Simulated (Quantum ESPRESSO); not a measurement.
Run report: HoIn₃, single-point calculation (part 1 of 2)

- system: HoIn₃ (Pm-3m, 4 atoms in the cell)
- method: Kohn-Sham DFT of a periodic cell, PBEsol, SSSP 1.3 efficiency PBE, spin-polarised (Quantum ESPRESSO 7.5)

The structure derives from an entry of the Crystallography Open Database. The volume is scaled by 0.96.

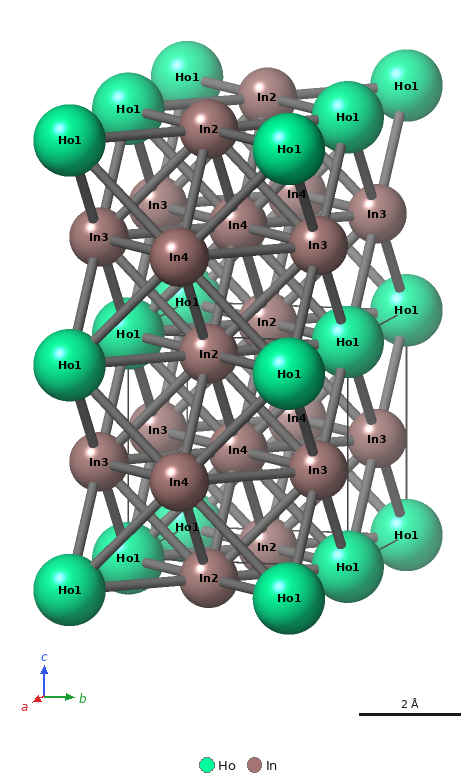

The structure as given in the input (ball-and-stick view of the cell of the calculation, repeated 2 × 1 × 2, seen slightly off an axis; atoms are numbered from 1 in the order of the input). An atom can appear more than once, as a periodic image. Near neighbours in the periodic cell (some may lie outside the picture): Ho has 12 In at 3.19 Å; In has 4 Ho at 3.19 Å and 8 In at 3.19 Å.

## Input
```
&CONTROL
  calculation = 'scf'
  prefix = 'pwscf'
  outdir = './tmp'
  pseudo_dir = './pseudo'
  tstress = .true.
  disk_io = 'nowf'
/
&SYSTEM
  ibrav = 0
  nat = 4
  ntyp = 2
  ecutwfc = 55
  ecutrho = 440
  nbnd = 43
  input_dft = 'pbesol'
  occupations = 'smearing'
  smearing = 'fd'
  degauss = 0.00367493
  nspin = 2
  starting_magnetization(1) = 0.1905
  starting_magnetization(2) = 0
/
&ELECTRONS
  conv_thr = 8d-10
  electron_maxstep = 120
  mixing_beta = 0.3
/
ATOMIC_SPECIES
Ho   164.9303 Ho.paw.z_21.atompaw.wentzcovitch.v1.2.upf
In   114.8180 In.pbe-dn-rrkjus_psl.0.2.2.UPF
CELL_PARAMETERS angstrom
   4.5113924233    0.0000000000    0.0000000000
   0.0000000000    4.5113924233    0.0000000000
   0.0000000000    0.0000000000    4.5113924233
ATOMIC_POSITIONS crystal
Ho     0.0000000000    0.0000000000    0.0000000000
In     0.5000000000    0.5000000000    0.0000000000
In     0.5000000000    0.0000000000    0.5000000000
In     0.0000000000    0.5000000000    0.5000000000
K_POINTS automatic
6 6 6 0 0 0
```

Hardware: 2 threads of Arm Neoverse V1, 24 GiB of memory available, shared host.

Command:
```bash
OMP_NUM_THREADS=1 mpirun -n 2 pw.x -nk 2 -in pw.in > pw.out
```

## What the program printed
```
This program is part of the open-source Quantum ESPRESSO suite
     for quantum simulation of materials; please cite
         "P. Giannozzi et al., J. Phys.:Condens. Matter 21 395502 (2009);
         "P. Giannozzi et al., J. Phys.:Condens. Matter 29 465901 (2017);
         "P. Giannozzi et al., J. Chem. Phys. 152 154105 (2020);
          URL
     in publications or presentations arising from this work. More details at

     file Ho.paw.z_21.atompaw.wentzcovitch.v1.2.upf: wavefunction(s)  6S 0P 5D 0D 4F 0F renormalized
     file In.pbe-dn-rrkjus_psl.0.2.2.UPF: wavefunction(s)  5S renormalized

     IMPORTANT: XC functional enforced from input :
     Exchange-correlation= PBESOL
                           (   1   4  10   8   0   0   0)
     Any further DFT definition will be discarded
     Please, verify this is what you really want

     Message from routine setup:
     using ibrav=0 with symmetry is DISCOURAGED, use correct ibrav instead

     K-points division:     npool     =       2
     Subspace diagonalization in iterative solution of the eigenvalue problem:
     a serial algorithm will be used

     G-vector sticks info
     --------------------
     sticks:   dense  smooth     PW     G-vecs:    dense   smooth      PW
     Sum        2561    1281    373                96969    34265    5449

     Using Slab Decomposition

     bravais-lattice index     =            0
     lattice parameter (alat)  =       8.5253  a.u.
     unit-cell volume          =     619.6243 (a.u.)^3
     number of atoms/cell      =            4
     number of atomic types    =            2
     number of electrons       =        60.00
     number of Kohn-Sham states=           43
     kinetic-energy cutoff     =      55.0000  Ry
     charge density cutoff     =     440.0000  Ry
     scf convergence threshold =      8.0E-10
     mixing beta               =       0.3000
     number of iterations used =            8  plain     mixing
     Exchange-correlation= PBESOL
                           (   1   4  10   8   0   0   0)

     celldm(1)=   8.525296  celldm(2)=   0.000000  celldm(3)=   0.000000
     celldm(4)=   0.000000  celldm(5)=   0.000000  celldm(6)=   0.000000

     crystal axes: (cart. coord. in units of alat)
               a(1) = (   1.000000   0.000000   0.000000 )
               a(2) = (   0.000000   1.000000   0.000000 )
               a(3) = (   0.000000   0.000000   1.000000 )

     reciprocal axes: (cart. coord. in units 2 pi/alat)
               b(1) = (  1.000000  0.000000  0.000000 )
               b(2) = (  0.000000  1.000000  0.000000 )
               b(3) = (  0.000000  0.000000  1.000000 )

     PseudoPot. # 1 for Ho read from file:
     Ho.paw.z_21.atompaw.wentzcovitch.v1.2.upf
     Pseudo is Projector augmented-wave + core cor, Zval = 21.0
     Generated using ATOMPAW code
     Shape of augmentation charge: BESSEL
     Using radial grid of 1114 points,  8 beta functions with:
                l(1) =   0
                l(2) =   0
                l(3) =   1
                l(4) =   1
                l(5) =   2
                l(6) =   2
                l(7) =   3
                l(8) =   3
     Q(r) pseudized with 0 coefficients

     PseudoPot. # 2 for In read from file:
     In.pbe-dn-rrkjus_psl.0.2.2.UPF
     Pseudo is Ultrasoft + core correction, Zval = 13.0
     Generated using "atomic" code by A. Dal Corso  v.5.0.99 svn rev. 10869
     Using radial grid of 1241 points,  6 beta functions with:
                l(1) =   0
                l(2) =   0
                l(3) =   1
                l(4) =   1
                l(5) =   2
                l(6) =   2
     Q(r) pseudized with 0 coefficients

     atomic species   valence    mass     pseudopotential
     Ho               21.00   164.93030     Ho( 1.00)
     In               13.00   114.81800     In( 1.00)

     Starting magnetic structure
     atomic species   magnetization
     Ho              0.191
     In              0.000

     48 Sym. Ops., with inversion, found

   Cartesian axes

     site n.     atom                  positions (alat units)
         1        Ho     tau(   1) = (   0.0000000   0.0000000   0.0000000  )
         2        In     tau(   2) = (   0.5000000   0.5000000   0.0000000  )
         3        In     tau(   3) = (   0.5000000   0.0000000   0.5000000  )
         4        In     tau(   4) = (   0.0000000   0.5000000   0.5000000  )

     number of k points=    20  Fermi-Dirac smearing, width (Ry)=  0.0037
                       cart. coord. in units 2pi/alat
        k(    1) = (   0.0000000   0.0000000   0.0000000), wk =   0.0046296
        k(    2) = (   0.0000000   0.0000000   0.1666667), wk =   0.0277778
        k(    3) = (   0.0000000   0.0000000   0.3333333), wk =   0.0277778
        k(    4) = (   0.0000000   0.0000000  -0.5000000), wk =   0.0138889
        k(    5) = (   0.0000000   0.1666667   0.1666667), wk =   0.0555556
        k(    6) = (   0.0000000   0.1666667   0.3333333), wk =   0.1111111
        k(    7) = (   0.0000000   0.1666667  -0.5000000), wk =   0.0555556
        k(    8) = (   0.0000000   0.3333333   0.3333333), wk =   0.0555556
        k(    9) = (   0.0000000   0.3333333  -0.5000000), wk =   0.0555556
        k(   10) = (   0.0000000  -0.5000000  -0.5000000), wk =   0.0138889
        k(   11) = (   0.1666667   0.1666667   0.1666667), wk =   0.0370370
        k(   12) = (   0.1666667   0.1666667   0.3333333), wk =   0.1111111
        k(   13) = (   0.1666667   0.1666667  -0.5000000), wk =   0.0555556
        k(   14) = (   0.1666667   0.3333333   0.3333333), wk =   0.1111111
        k(   15) = (   0.1666667   0.3333333  -0.5000000), wk =   0.1111111
        k(   16) = (   0.1666667  -0.5000000  -0.5000000), wk =   0.0277778
        k(   17) = (   0.3333333   0.3333333   0.3333333), wk =   0.0370370
        k(   18) = (   0.3333333   0.3333333  -0.5000000), wk =   0.0555556
        k(   19) = (   0.3333333  -0.5000000  -0.5000000), wk =   0.0277778
        k(   20) = (  -0.5000000  -0.5000000  -0.5000000), wk =   0.0046296

     Dense  grid:    96969 G-vectors     FFT dimensions: (  60,  60,  60)

     Smooth grid:    34265 G-vectors     FFT dimensions: (  45,  45,  45)

     Generating pointlists ...
     new r_m :   0.2917 (alat units)  2.4867 (a.u.) for type    1
     new r_m :   0.2917 (alat units)  2.4867 (a.u.) for type    2

     Initial potential from superposition of free atoms

     starting charge      59.9846, renormalised to      60.0000
     Starting wfcs are   59 randomized atomic wfcs
     Checking if some PAW data can be deallocated...

     Self-consistent Calculation

     iteration #  1     ecut=    55.00 Ry     beta= 0.30
     Davidson diagonalization with overlap
     ethr =  1.00E-02,  avg # of iterations =  4.8

     total energy              =   -1249.25676281 Ry
     estimated scf accuracy    <       8.82113558 Ry

     total magnetization       =     0.36 Bohr mag/cell
     absolute magnetization    =     0.37 Bohr mag/cell

     iteration #  2     ecut=    55.00 Ry     beta= 0.30
     Davidson diagonalization with overlap
     ethr =  1.00E-02,  avg # of iterations =  5.7

     total energy              =   -1253.86990056 Ry
     estimated scf accuracy    <      94.61107665 Ry

     total magnetization       =     0.54 Bohr mag/cell
     absolute magnetization    =     0.54 Bohr mag/cell

     iteration #  3     ecut=    55.00 Ry     beta= 0.30
     Davidson diagonalization with overlap
     ethr =  1.00E-02,  avg # of iterations =  3.9

     total energy              =   -1254.54345681 Ry
     estimated scf accuracy    <      12.37475163 Ry

     total magnetization       =     6.16 Bohr mag/cell
     absolute magnetization    =     6.28 Bohr mag/cell

     iteration #  4     ecut=    55.00 Ry     beta= 0.30
     Davidson diagonalization with overlap
     ethr =  1.00E-02,  avg # of iterations =  1.0

     total energy              =   -1254.97408250 Ry
     estimated scf accuracy    <       0.96184836 Ry

     total magnetization       =     4.47 Bohr mag/cell
     absolute magnetization    =     4.63 Bohr mag/cell

     iteration #  5     ecut=    55.00 Ry     beta= 0.30
     Davidson diagonalization with overlap
     ethr =  1.60E-03,  avg # of iterations =  1.6

     total energy              =   -1254.81020424 Ry
     estimated scf accuracy    <       4.12140795 Ry

     total magnetization       =     5.74 Bohr mag/cell
     absolute magnetization    =     5.95 Bohr mag/cell

     iteration #  6     ecut=    55.00 Ry     beta= 0.30
     Davidson diagonalization with overlap
     ethr =  1.60E-03,  avg # of iterations =  1.1

     total energy              =   -1254.86770456 Ry
     estimated scf accuracy    <       0.29794011 Ry

     total magnetization       =     4.08 Bohr mag/cell
     absolute magnetization    =     4.32 Bohr mag/cell

     iteration #  7     ecut=    55.00 Ry     beta= 0.30
     Davidson diagonalization with overlap
     ethr =  4.97E-04,  avg # of iterations =  2.1

     total energy              =   -1254.91281514 Ry
     estimated scf accuracy    <       0.02881339 Ry

     total magnetization       =     3.40 Bohr mag/cell
     absolute magnetization    =     3.60 Bohr mag/cell

     iteration #  8     ecut=    55.00 Ry     beta= 0.30
     Davidson diagonalization with overlap
     ethr =  4.80E-05,  avg # of iterations =  4.7

     total energy              =   -1254.91782422 Ry
     estimated scf accuracy    <       0.54730459 Ry

     total magnetization       =     2.79 Bohr mag/cell
     absolute magnetization    =     2.85 Bohr mag/cell

     iteration #  9     ecut=    55.00 Ry     beta= 0.30
     Davidson diagonalization with overlap
     ethr =  4.80E-05,  avg # of iterations =  1.6

     total energy              =   -1254.87297434 Ry
     estimated scf accuracy    <       0.18620562 Ry

     total magnetization       =     3.13 Bohr mag/cell
     absolute magnetization    =     3.20 Bohr mag/cell

     iteration # 10     ecut=    55.00 Ry     beta= 0.30
     Davidson diagonalization with overlap
     ethr =  4.80E-05,  avg # of iterations =  2.7

     total energy              =   -1254.91403082 Ry
     estimated scf accuracy    <       0.20784926 Ry

     total magnetization       =     3.96 Bohr mag/cell
     absolute magnetization    =     4.01 Bohr mag/cell

     iteration # 11     ecut=    55.00 Ry     beta= 0.30
     Davidson diagonalization with overlap
     ethr =  4.80E-05,  avg # of iterations =  1.5

     total energy              =   -1254.91664910 Ry
     estimated scf accuracy    <       0.06504495 Ry

     total magnetization       =     3.84 Bohr mag/cell
     absolute magnetization    =     3.87 Bohr mag/cell

     iteration # 12     ecut=    55.00 Ry     beta= 0.30
     Davidson diagonalization with overlap
     ethr =  4.80E-05,  avg # of iterations =  1.0

     total energy              =   -1254.91879343 Ry
     estimated scf accuracy    <       0.02633878 Ry

     total magnetization       =     3.75 Bohr mag/cell
     absolute magnetization    =     3.78 Bohr mag/cell

     iteration # 13     ecut=    55.00 Ry     beta= 0.30
     Davidson diagonalization with overlap
     ethr =  4.39E-05,  avg # of iterations =  1.5

     total energy              =   -1254.91928864 Ry
     estimated scf accuracy    <       0.00541760 Ry

     total magnetization       =     3.70 Bohr mag/cell
     absolute magnetization    =     3.75 Bohr mag/cell

     iteration # 14     ecut=    55.00 Ry     beta= 0.30
     Davidson diagonalization with overlap
     ethr =  9.03E-06,  avg # of iterations =  1.3

     total energy              =   -1254.91949158 Ry
     estimated scf accuracy    <       0.00248226 Ry

     total magnetization       =     3.67 Bohr mag/cell
     absolute magnetization    =     3.72 Bohr mag/cell

     iteration # 15     ecut=    55.00 Ry     beta= 0.30
     Davidson diagonalization with overlap
     c_bands:  1 eigenvalues not converged
     ethr =  4.14E-06,  avg # of iterations =  2.0

     total energy              =   -1254.91948014 Ry
     estimated scf accuracy    <       0.00153415 Ry

     total magnetization       =     3.67 Bohr mag/cell
     absolute magnetization    =     3.71 Bohr mag/cell

     iteration # 16     ecut=    55.00 Ry     beta= 0.30
     Davidson diagonalization with overlap
     ethr =  2.56E-06,  avg # of iterations =  1.5

     total energy              =   -1254.91949641 Ry
     estimated scf accuracy    <       0.00039231 Ry

     total magnetization       =     3.64 Bohr mag/cell
     absolute magnetization    =     3.69 Bohr mag/cell

     iteration # 17     ecut=    55.00 Ry     beta= 0.30
     Davidson diagonalization with overlap
     ethr =  6.54E-07,  avg # of iterations =  1.1

     total energy              =   -1254.91948209 Ry
     estimated scf accuracy    <       0.00020842 Ry

     total magnetization       =     3.64 Bohr mag/cell
     absolute magnetization    =     3.68 Bohr mag/cell

     iteration # 18     ecut=    55.00 Ry     beta= 0.30
     Davidson diagonalization with overlap
     ethr =  3.47E-07,  avg # of iterations =  1.1

     total energy              =   -1254.91949452 Ry
     estimated scf accuracy    <       0.00000451 Ry

     total magnetization       =     3.62 Bohr mag/cell
     absolute magnetization    =     3.67 Bohr mag/cell

     iteration # 19     ecut=    55.00 Ry     beta= 0.30
     Davidson diagonalization with overlap
     ethr =  7.52E-09,  avg # of iterations =  5.9

     total energy              =   -1254.91949772 Ry
     estimated scf accuracy    <       0.00000030 Ry

     total magnetization       =     3.62 Bohr mag/cell
     absolute magnetization    =     3.67 Bohr mag/cell

     iteration # 20     ecut=    55.00 Ry     beta= 0.30
     Davidson diagonalization with overlap
     ethr =  4.95E-10,  avg # of iterations =  3.4

     total energy              =   -1254.91949778 Ry
     estimated scf accuracy    <       0.00000005 Ry

     total magnetization       =     3.62 Bohr mag/cell
     absolute magnetization    =     3.67 Bohr mag/cell

     iteration # 21     ecut=    55.00 Ry     beta= 0.30
     Davidson diagonalization with overlap
     ethr =  7.92E-11,  avg # of iterations =  3.3

     total energy              =   -1254.91949779 Ry
     estimated scf accuracy    <       0.00000006 Ry

     total magnetization       =     3.62 Bohr mag/cell
     absolute magnetization    =     3.67 Bohr mag/cell

     iteration # 22     ecut=    55.00 Ry     beta= 0.30
     Davidson diagonalization with overlap
     ethr =  7.92E-11,  avg # of iterations =  1.1

     total energy              =   -1254.91949779 Ry
     estimated scf accuracy    <          1.9E-09 Ry

     total magnetization       =     3.62 Bohr mag/cell
     absolute magnetization    =     3.67 Bohr mag/cell

     iteration # 23     ecut=    55.00 Ry     beta= 0.30
     Davidson diagonalization with overlap
     ethr =  3.10E-12,  avg # of iterations =  4.6

     total energy              =   -1254.91949779 Ry
     estimated scf accuracy    <          6.4E-09 Ry

     total magnetization       =     3.62 Bohr mag/cell
     absolute magnetization    =     3.67 Bohr mag/cell

     iteration # 24     ecut=    55.00 Ry     beta= 0.30
     Davidson diagonalization with overlap
     ethr =  3.10E-12,  avg # of iterations =  1.9

     Magnetic moment per site  (integrated on atomic sphere of radius R)
     atom   1 (R=0.292)  charge= 19.1905  magn=  3.6215
     atom   2 (R=0.292)  charge= 11.7717  magn= -0.0040
     atom   3 (R=0.292)  charge= 11.7717  magn= -0.0040
     atom   4 (R=0.292)  charge= 11.7717  magn= -0.0040

     End of self-consistent calculation

 ------ SPIN UP ------------

          k = 0.0000 0.0000 0.0000 (  4337 PWs)   bands (ev):

   -35.0951 -10.0306 -10.0306 -10.0306  -1.5243  -1.5173  -1.5173  -1.5173
    -1.3062  -1.3062  -1.1161  -1.1161  -1.1161  -0.9918  -0.9918  -0.8261
    -0.7862  -0.7862  -0.7862   3.5753   9.9691   9.9995   9.9995   9.9995
    10.5515  10.5515  10.7519  10.7519  10.7519  11.7822  11.7822  11.7822
    15.9800  15.9800  15.9800  16.0678  17.6697  17.6697  17.6697  17.7100
    17.7100  20.6494  20.6494

          k = 0.0000 0.0000 0.1667 (  4248 PWs)   bands (ev):

   -35.0949 -10.0433 -10.0315 -10.0315  -1.5073  -1.4890  -1.4746  -1.4746
    -1.2946  -1.2751  -1.1261  -1.1097  -1.1097  -1.0168  -0.9910  -0.8498
    -0.8387  -0.8387  -0.7861   3.8187   9.1218   9.9692  10.0117  10.0117
    10.0558  10.5889  10.7566  10.7566  10.8944  11.8210  11.8210  12.7956
    15.4452  15.4452  15.5405  15.9959  16.7696  18.0848  18.5947  18.5947
    19.5920  20.0570  20.0580

          k = 0.0000 0.0000 0.3333 (  4260 PWs)   bands (ev):

   -35.0946 -10.0686 -10.0333 -10.0333  -1.4856  -1.4020  -1.3566  -1.3566
    -1.2687  -1.1975  -1.1477  -1.1018  -1.1018  -1.0869  -0.9916  -0.9714
    -0.9714  -0.9106  -0.7861   4.5300   7.3402   9.9695  10.0359  10.0359
    10.0399  10.6115  10.7674  10.7674  11.4230  11.8606  11.8606  13.7433
    14.0634  15.0638  15.0638  16.0287  17.3406  17.6146  18.4294  18.4294
    20.2532  20.9988  20.9989

          k = 0.0000 0.0000-0.5000 (  4292 PWs)   bands (ev):

   -35.0944 -10.0811 -10.0341 -10.0341  -1.4736  -1.3409  -1.2451  -1.2214
    -1.2214  -1.1597  -1.1575  -1.1575  -1.1505  -1.1385  -1.0540  -1.0540
    -1.0014  -0.9517  -0.7861   5.4171   6.0704   9.9696  10.0365  10.0481
    10.0481  10.6160  10.7738  10.7738  11.8568  11.8568  12.3663  12.3702
    15.0485  15.0485  15.3151  15.9641  16.0456  17.6019  17.9244  17.9244
    22.4508  22.6012  22.6012

          k = 0.0000 0.1667 0.1667 (  4250 PWs)   bands (ev):
```

Run time: the PBEsol single point behind this (4 atoms in its input) took 4.4 min on 2 MPI ranks of Arm Neoverse V1. The machine was shared with other jobs.
